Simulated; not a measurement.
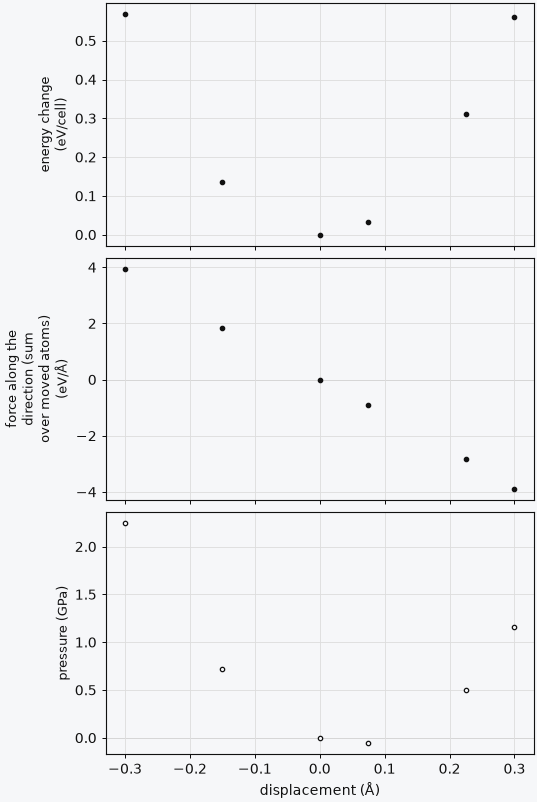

Calculation: one atom of a crystal moved along a line, all else fixed, by plane-wave density functional theory with PAW datasets, free energies less that of the undisturbed cell, pressure positive in compression; scalar-relativistic. Level: r2SCAN, no spin polarisation.

- wave cutoff: 500 eV
- k mesh: 12×12×4
- occupations: Gaussian
- smearing width: 0.03 eV
- k shift: (0, 0, 0) (mesh steps)
- start: relaxed
- moved atom: 7
- direction: (0, −0.6264, −0.7795) (Cartesian unit vector)

The given structure:
```
CELL_PARAMETERS angstrom
3.45510 0.00000 0.00000
-1.72755 2.99221 0.00000
0.00000 0.00000 11.24860
ATOMIC_POSITIONS crystal
In 0.00000 0.00000 0.74955
In 0.33333 0.66667 0.00903
In 0.33333 0.66667 0.48987
Ga 0.00000 0.00000 0.24651
N 0.00000 0.00000 0.07517
N 0.00000 0.00000 0.55768
N 0.33333 0.66667 0.29583
N 0.33333 0.66667 0.81715
```

Energy change, force along the direction (sum over moved atoms) and pressure against displacement for In₃GaN₄, space group P3m1 (No. 156).

The energy rises on both sides of the starting structure, which is therefore the lowest of these points. The energy change is 0.5681 eV/cell at displacement −0.300 Å and 0.5620 eV/cell at 0.300 Å; the lowest computed point is at displacement 0.000 Å (0.0000 eV/cell). The force along the direction (sum over moved atoms) falls from 3.95 eV/Å at displacement −0.300 Å to −3.90 eV/Å at 0.300 Å, and changes sign near 0.00 Å. The pressure goes from 2.247 GPa at displacement −0.300 Å to 1.160 GPa at 0.300 Å, not monotonically, with a low of −0.059 GPa at 0.075 Å.

Time and hardware: 6 of the runs behind this (r2SCAN single point; inputs of 8 atoms) took 88 s to 2.1 min of wall time each (median 1.7 min), on 2 threads of Arm Neoverse V1 or Intel Xeon at 2.5 GHz (Skylake/Cascade Lake). Launch command: `dft run input.yaml --threads 2 --pin off --max-ram 5120MiB --backend cpu --events-out ev --progress --plain --runs-dir out`. The hosts were shared, and the program was a development build.
